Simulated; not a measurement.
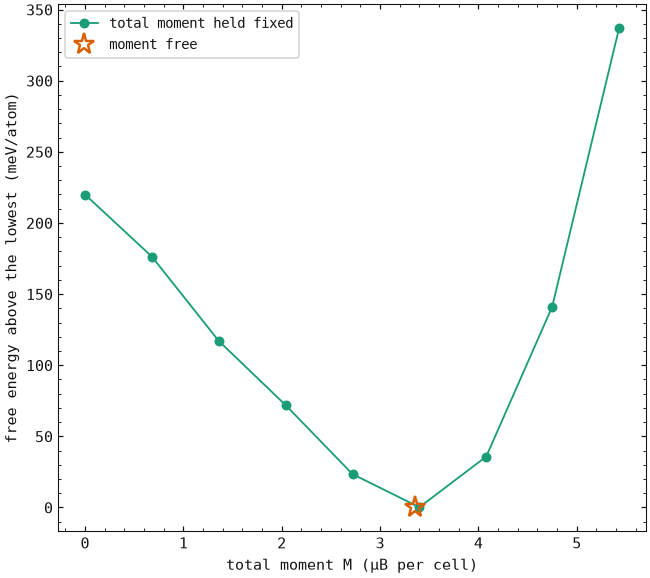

Fixed-spin-moment scan.
System: MnRh (P4/mmm, 2 atoms in the cell).
Method: DFT, PBE, PAW, plane waves, scalar-relativistic; cutoff 420 eV, 10×10×8 k-mesh, Fermi–Dirac smearing of 0.1 eV, collinear spins.

Q: Which total moment is preferred in this cell?

A: Among the held moments the energy is lowest at M = 3.4 μB. The best free run ends at M = 3.4 μB, at or below every held value. Antiparallel orders weren't tried, and these are the states found from these starts; lower ones may exist.

Q: How far does the point at M = 0 lie above the minimum?

A: About 220 meV/atom. That run is non-magnetic, so this is the energy of forming the moments.

Timing: 11 timed runs behind this (inputs of 2 atoms) needed 2.2 to 11 s of wall time each (median 3.3 s), on 2 threads of Intel Xeon Platinum 8488C (Sapphire Rapids). The hosts were shared with other jobs. The program was a development build.
